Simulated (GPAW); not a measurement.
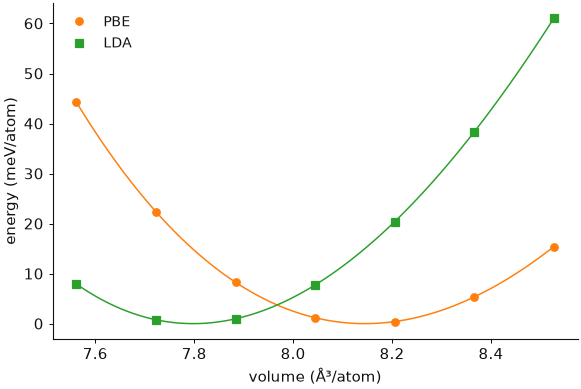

The figure shows the energy against volume, with one curve for each functional, for SiO₂ (space group P4_2/mnm).

Computed with GPAW 26.7.0: PAW DFT in plane waves, on a grid or in atomic orbitals, no spin polarisation; energies at scaled volumes of the given cell, shape and fractions fixed, counted from the fit's minimum, third-order Birch-Murnaghan fit. All runs: no spin polarisation.

k mesh 5×5×8; occupations Fermi–Dirac; smearing width 0.05 eV; potentials GPAW PAW data sets (gpaw data 1.2.1); wave cutoff 800 eV.

Order the curves by fitted equilibrium volume, smallest first.

LDA 7.798, PBE 8.145 Å³/atom.

Order the curves by fitted bulk modulus, smallest first.

PBE 298.1, LDA 335.8 GPa.

Caveats: the atomic fractions, and in a volume scan the shape, are frozen while scaling, which makes layered, chain and framework solids too stiff.

Wall times with 6 atoms in the input: PBE equation of state, 3.9 min on one thread of Intel Xeon 6975P-C (Granite Rapids); LDA equation of state, 6.5 min on one thread of Arm Neoverse V2. Each time covers all that its run computed. The hosts were shared with other jobs, which can slow a run.
